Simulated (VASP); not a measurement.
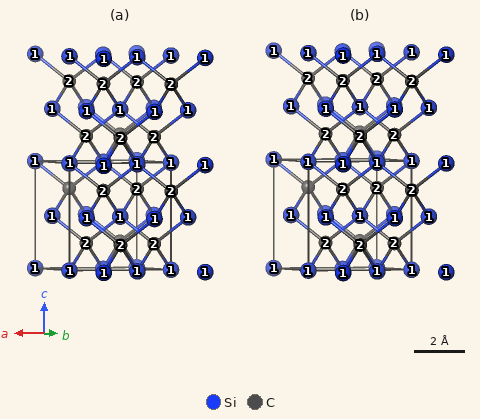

The structure of crystalline SiC (set up in F-43m) before (left) and after (right) a relaxation, at one scale.

The picture is a ball-and-stick view of the conventional cell (4 times the calculation's cell), repeated 1 × 2 × 2 with one cell outlined, seen from a free direction. Lengths and directions refer to the drawn axes.

The run lets cell and atoms move.

The calculation used Kohn-Sham DFT of a periodic cell, vdW-DF2, VASP PAW PBE potentials, recommended (VASP).

Input
```
PREC = Accurate
ENCUT = 600
EDIFF = 1E-7
ISMEAR = -1
SIGMA = 0.05
LREAL = False
LASPH = True
NELM = 60
ALGO = Fast
ISIF = 3
LWAVE = False
LCHARG = False
GGA = ML
LUSE_VDW = True
AGGAC = 0.0
ZAB_VDW = -1.8867
IBRION = 2
NSW = 40
EDIFFG = -0.005
```

Command:
```bash
cat potpaw_PBE.64/Si/POTCAR potpaw_PBE.64/C/POTCAR > POTCAR
mpirun -np 1 vasp_std > vasp.out
```

> Describe what moved and what it gained.

The atoms keep their places relative to the cell (all moves are under 0.005 Å). Cell: a = b = c 4.358 → 4.425 Å (+1.5 %). Volume +4.7 %. Among the contacts that change: Si1–C2 1.887 → 1.916 Å. The space group stays F-43m (No. 216). Over 2 geometry steps the energy falls by 27.8 meV per cell of the calculation. All forces vanish by symmetry, so only the cell relaxes. The pressure goes from 9.57 to −0.04 GPa.

The vdW-DF2 cell relaxation behind this (2 atoms in its input) needed 2.8 min of wall time on one MPI rank of AMD EPYC 7R43 (Zen 3). The host was shared with other jobs, which can slow a run.
